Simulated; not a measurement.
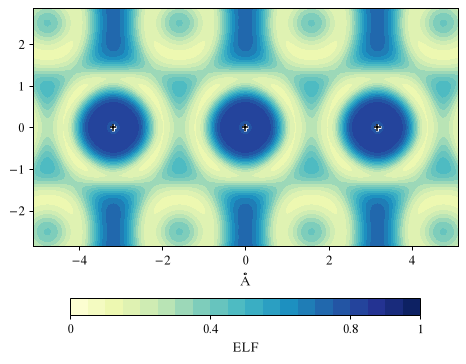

The electron localisation function on a plane through atoms (crosses mark nuclei in the plane).

Theory: DFT, PBEsol, PAW with the program's default frozen-core files, scalar-relativistic.

Candidates:
A. Hf, a = 3.18 Å, b = 3.18 Å, c = 5.02 Å, α = 90.00°, β = 90.00°, γ = 120.00°. Space group P6₃/mmc.
B. BaTiO3, a = 4.01 Å, b = 4.01 Å, c = 4.03 Å, α = 90.00°, β = 90.00°, γ = 90.00°. Space group P4/mmm; computed pressure about −6 GPa in this cell; computed without spin polarisation.
C. TiRh, a = 4.27 Å, b = 4.18 Å, c = 3.35 Å, α = 90.00°, β = 91.61°, γ = 90.00°. Space group C2/m; changed on purpose from its base cell (equal xy, yz and zx shear strains of +2 %, PAW files); computed pressure about −7 GPa in this cell; computed without spin polarisation.

**Which candidate gave the map?**

Candidate A: Hf on the (100) plane of the conventional cell, which holds Hf. Hf–Hf (3.18 Å): the ELF is about 0.30 at the midpoint: no localised pair shows between them.

Run times: 3 timed runs behind this (inputs of 2 to 5 atoms) took 2.5 to 6.5 s of wall time each, on 1 to 2 threads of Intel Xeon 6975P-C (Granite Rapids) or Intel Xeon Platinum 8488C (Sapphire Rapids). The hosts were shared, so the times are rough. The program was a development build.
